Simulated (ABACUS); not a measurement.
## A series of single points on WB2

System: WB2 (P6/mmm, 3 atoms in the cell).
Method: Kohn-Sham DFT of a periodic cell, PBE, PseudoDojo NC SR 0.4.1 PBE standard, no spin polarisation (ABACUS 3.10.1).

The 7 runs differ only in the geometry, by an even scaling of the cell at fixed fractional positions. The structure derives from an entry of the Crystallography Open Database.

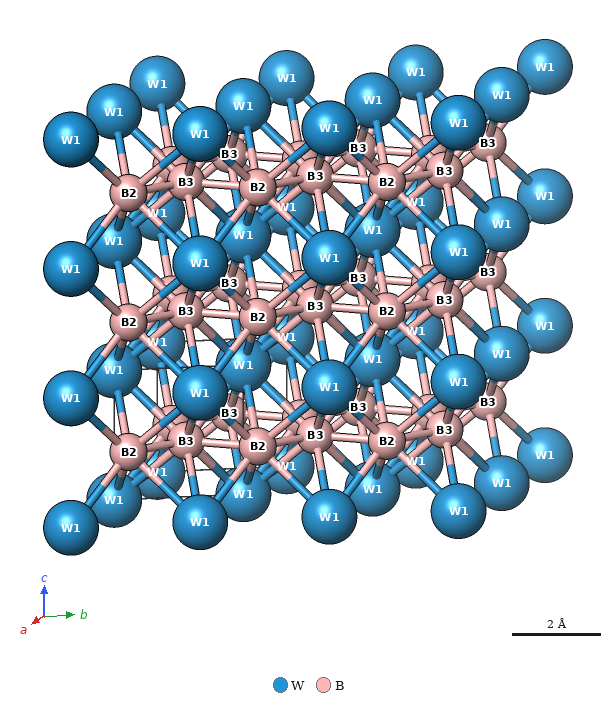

Figure 1. The structure of run 4 (ball-and-stick view of the cell of the calculation, repeated 2 × 3 × 3, seen slightly off an axis; atoms are numbered from 1 in the order of the input).

### Input of run 4
```
INPUT_PARAMETERS
suffix              B2W
calculation         scf
basis_type          pw
pseudo_dir          ./
symmetry            1
dft_functional      pbe
ecutwfc             76
pseudo_rcut         10
nspin               1
nbands              14
ks_solver           dav
smearing_method     fd
smearing_sigma      0.00367493
scf_thr             1e-08
scf_nmax            100
mixing_type         broyden
mixing_beta         0.7
cal_force           1
cal_stress          1
kpar                4
```

### File STRU of run 4
```
ATOMIC_SPECIES
W 183.8400 W.upf
B 10.8100 B.upf

LATTICE_CONSTANT
1.8897261246

LATTICE_VECTORS
3.0200000000 0.0000000000 0.0000000000
-1.5100000000 2.6153967194 0.0000000000
0.0000000000 0.0000000000 3.0500000000

ATOMIC_POSITIONS
Direct

W
0.0
1
0.0000000000 0.0000000000 0.0000000000 1 1 1

B
0.0
2
0.6666666667 0.3333333333 0.5000000000 1 1 1
0.3333333333 0.6666666667 0.5000000000 1 1 1
```

### File KPT of run 4
```
K_POINTS
0
Gamma
10 10 9 0 0 0
```

Command:
```bash
OMP_NUM_THREADS=1 mpirun -np 4 abacus > log
```

Run 2 differs from it as follows:
```diff
-3.0200000000 0.0000000000 0.0000000000
--1.5100000000 2.6153967194 0.0000000000
-0.0000000000 0.0000000000 3.0500000000
+2.9791841858 0.0000000000 0.0000000000
+-1.4895920929 2.5800491874 0.0000000000
+0.0000000000 0.0000000000 3.0087787307
```

### Results, with one run withheld

| run | volume per atom (Å³) | free energy per atom, from the lowest run given (meV) | pressure (GPa) |
| --- | --- | --- | --- |
| 1 | 7.548 | 235.28 | 70.63 |
| 2 | 7.709 | ? | ? |
| 3 | 7.870 | 117.19 | 47.60 |
| 4 | 8.030 | 74.41 | 37.62 |
| 5 | 8.191 | 41.18 | 28.55 |
| 6 | 8.351 | 16.63 | 20.28 |
| 7 | 8.512 | 0.00 | 12.75 |

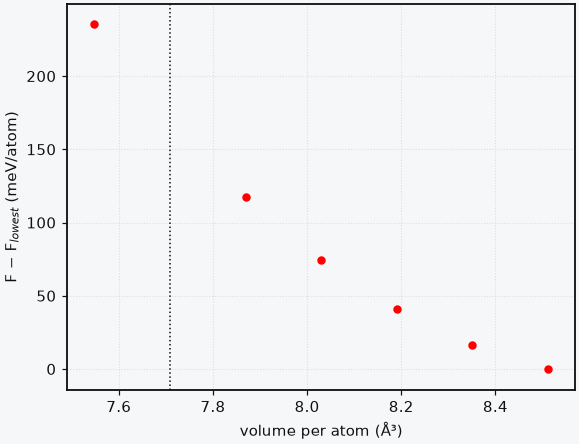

Figure 2. Free energy per atom of the runs given; the dotted line marks run 2.

Estimate the energy of run 2 from the others.

A cubic polynomial in V^(−2/3) (the Birch–Murnaghan form), fitted to the 6 runs given, misses them by at most 0.09 meV per atom. With x = V^(−2/3) − 0.24849 Å⁻², it reads F = 64.674 + 10743 x + 3.7393e+05 x² − 2.2412e+05 x³ (meV per atom). At run 2 it gives 170.49 meV per atom, and the run itself gives 170.47. The slope of the fit gives a pressure −dF/dV of 58.61 GPa there, and the run prints 58.56 GPa. The fit has no minimum inside this range.

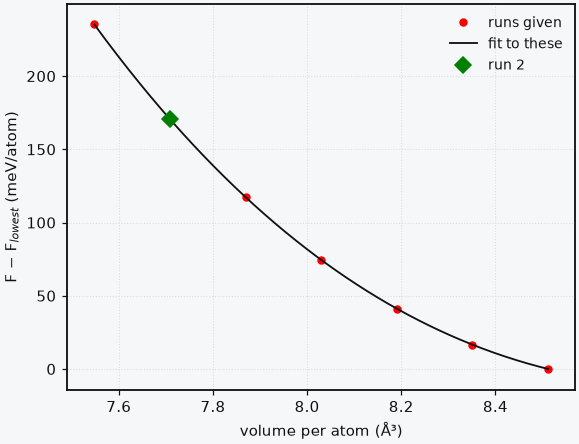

Figure 3. The fit and the withheld run.

### Some lines of the output (run 2)
```
[...]
                          Volume (Bohr^3) = 156.067
                             Volume (A^3) = 23.1268
 E_Fermi        1.7821080268         24.2468236154
 E_Fermi        1.7244749024         23.4626847302
 E_Fermi        1.7540119743         23.8645572110
 E_Fermi        1.7529380454         23.8499456589
 E_Fermi        1.7523954849         23.8425637439
 E_Fermi        1.7524571749         23.8434030797
 E_KS(sigma->0) -163.4394276415      -2223.7074937830
 E_Fermi        1.7524623341         23.8434732738
 final etot is -2223.7119143 eV
 EFERMI = 23.843473274 eV
 TOTAL-PRESSURE: 585.647970 KBAR
 !FINAL_ETOT_IS -2223.7119143010118023 eV
```

Notes: Spin–orbit coupling is left out, which matters for W.

Run times: 7 timed runs behind this (PBE equation of state; inputs of 3 atoms) needed 5.9 to 12 s of wall time each (median 6 s), on 4 MPI ranks of Intel Xeon Platinum 8259CL (Skylake/Cascade Lake). The hosts were shared with other jobs.
